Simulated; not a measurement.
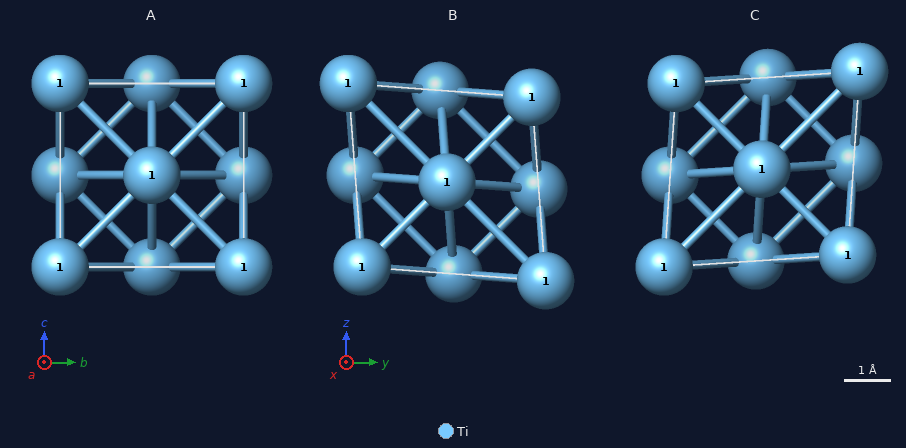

A scan of crystalline Ti (Fm-3m): the cell is strained in shear in the yz plane, with the atoms kept at their fractional coordinates. x, y and z are the Cartesian axes of the input. A ball-and-stick model of the conventional cell (4 times the calculation's cell), seen along the a axis. Lengths and directions refer to the drawn axes.

Level of theory: DFT PBE, scalar-relativistic, plane waves, PAW. Set-up: plane-wave cutoff 420 eV; k-point mesh 20 × 20 × 20; occupations gaussian; smearing width 0.15 eV; no spin polarisation. Energies (free energies at the smearing named) are counted from the cell as listed in its source, which wasn't relaxed.

**Rank the frames from lowest to highest energy.**

Lowest first: A (the strain 0.00, 0.0 meV/atom), C (the strain 0.1312, 55.6 meV/atom), B (the strain −0.15, 71.3 meV/atom). Over the whole scan: of the computed points the lowest is at the strain 0.00, 0.0 meV/atom. At the ends of the scan the energy is 71.3 meV/atom (−0.15) and 71.3 meV/atom (0.15). The unrelaxed reference is under a pressure of 4.4 GPa. The distortion takes the space group from Fm-3m to Immm. At the strain −0.15 the cell of the drawing goes b 4.060 → 4.071 Å, c 4.060 → 4.071 Å, α 90.0° → 98.6°.

Run times: 8 of the runs behind this (PBE single point) needed 1.8 to 9 s of wall time each (median 8.5 s), on one thread (processor not recorded). The program was a development build.
